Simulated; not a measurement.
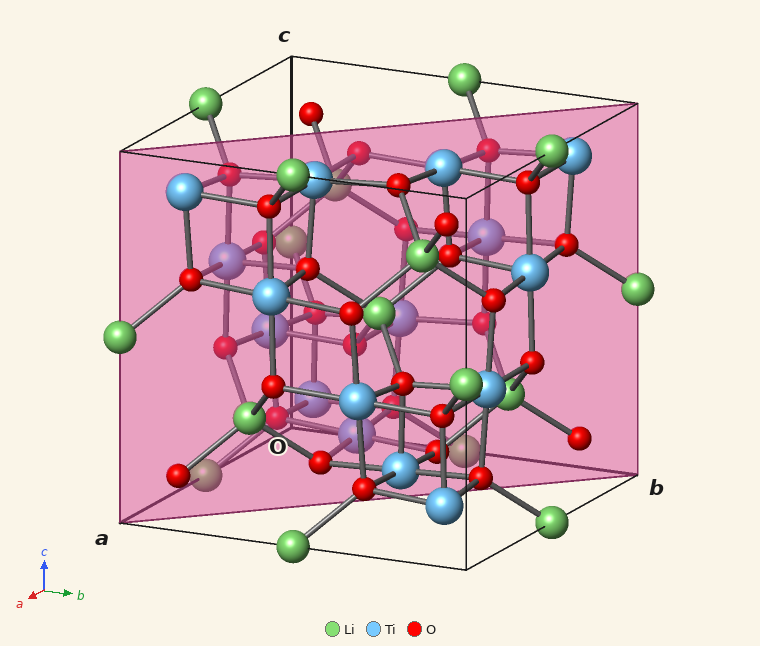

Crystal: LiTi₂O₄, coordinates from a relaxation with the program, DFT, PAW plane waves, pbe. Every member of one family of equally spaced planes, hx + ky + lz = a whole number, that cuts the unit cell is shaded (one member passes through the origin O, touching the cell only at an edge or corner). The drawing is computed from the coordinates (standard cell, symmetry found to 0.002 Å).

a = 8.444 Å, b = 8.444 Å, c = 8.444 Å, α = 90.00°, β = 90.00°, γ = 90.00°.

### Index the planes.

(1 1 0); the opposite sign names the same planes. The member next to the origin meets the axes a at 1, b at 1, c never.

### What is the spacing?

d = 5.971 Å.

### Which atoms of the cell lie in these planes (within 0.03 Å)?

4 of the 8 Li, 8 of the 32 O, 4 of the 16 Ti.

### The space group is No. 227, Fd-3m, origin choice 1. How many reflections hkl are equivalent to this one (itself included), and does it occur?

12 reflections are equivalent in the Laue class m-3m. The reflection is systematically absent, by the centring.

The run behind this (14 atoms in its input) took 91 s of wall time on 2 threads (processor not recorded). The command was `dft run input.yaml --threads 2 --pin off --max-ram 3584MiB --backend cpu --events-out ev --progress --plain --runs-dir out`. The program was a development build.
